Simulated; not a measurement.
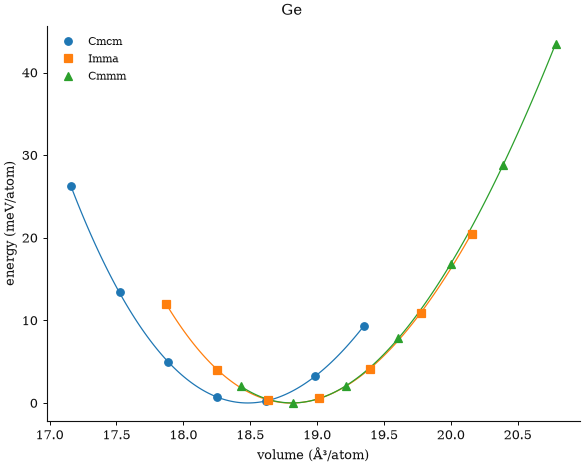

Computed with an electronic-structure code: plane-wave DFT, no spin polarisation; energies at scaled volumes of the given cell, shape and fractions fixed, counted from the fit's minimum, third-order Birch-Murnaghan fit. Level: HSE06.

- occupations: Fermi–Dirac
- smearing width: 0.05 eV
- potentials: built-in PAW
- wave cutoff: 420 eV
- density cutoff: 1680 eV

Figure. Energy against volume, with one curve for each structure, for Ge. Each energy curve has its own zero, so the curves don't rank the structures.

Settings that differ: Cmcm: k mesh 6×6×4; Imma: k mesh 6×6×6; Cmmm: k mesh 6×6×6.

The fitted equilibrium volumes, smallest first, are Cmcm 18.482, Imma 18.806, Cmmm 18.813 Å³/atom. The fitted bulk moduli, smallest first, are Imma 76.1, Cmcm 78.9, Cmmm 80.2 GPa.

Note: coarse k mesh (Imma, Cmmm); the atomic fractions, and in a volume scan the shape, are frozen while scaling, which makes layered, chain and framework solids too stiff.

Cost: 3 timed runs behind this (HSE06 equation of state) needed 2.2 to 2.6 min of wall time each, on 2 threads of AMD EPYC 7R13 (Zen 3). The hosts were shared with other jobs. The program was a development build.
